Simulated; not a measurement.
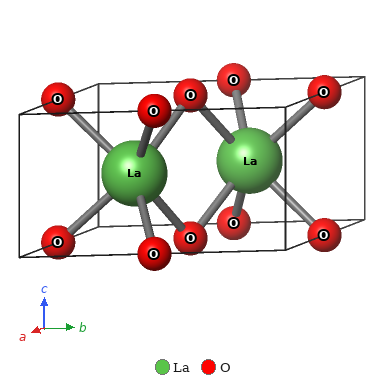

System: La₂O₃, space group P-62m (No. 189). The picture shows the conventional cell.

Starting cell:
```yaml
crystal:
  lattice:
    - [6.26678, 0.00000, 0.00000]
    - [-3.13339, 5.42719, 0.00000]
    - [0.00000, 0.00000, 3.29977]
  atoms:
    - { symbol: La, position: [0.66667, 0.33333, 0.50000] }
    - { symbol: La, position: [0.33333, 0.66667, 0.50000] }
    - { symbol: O, position: [0.50801, 0.00000, 0.00000] }
    - { symbol: O, position: [0.00000, 0.50801, 0.00000] }
    - { symbol: O, position: [0.49199, 0.49199, 0.00000] }
```

Calculation: all-electron LAPW DFT, no spin polarisation; energies at scaled volumes of the given cell, shape and fractions fixed, counted from the fit's minimum, third-order Birch-Murnaghan fit. Level: LDA.

k mesh 5×5×8; occupations Fermi–Dirac; smearing width 0.05 eV; potentials all electron LAPW, scalar relativistic; program settings basis error eV/atom 0.002.

Predict the energy and pressure against volume. The volume takes the values 21.10, 21.55, 22.00, 22.45, 22.89, 23.34, 23.79 Å³/atom.

A third-order Birch–Murnaghan fit gives V0 = 21.74 Å³/atom, B0 = 107 GPa and B′ = 4.3. The energy is 6.60 meV/atom at volume 21.10 Å³/atom and 55.50 meV/atom at 23.79 Å³/atom; the lowest computed point is at volume 21.55 Å³/atom (0.56 meV/atom). The pressure falls from 3.41 GPa at volume 21.10 Å³/atom to −7.98 GPa at 23.79 Å³/atom, and changes sign near 21.74 Å³/atom.

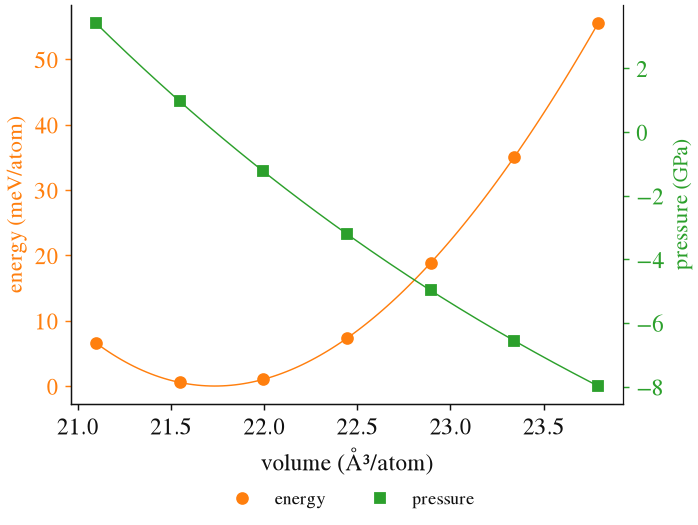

Note: the atomic fractions, and in a volume scan the shape, are frozen while scaling, which makes layered, chain and framework solids too stiff.

A run of the LDA equation of state behind this (5 atoms in its input) needed 2.2 min of wall time on 4 threads of Intel Xeon at 2.7 GHz. The host was shared, so the time is rough. The program was a development build.
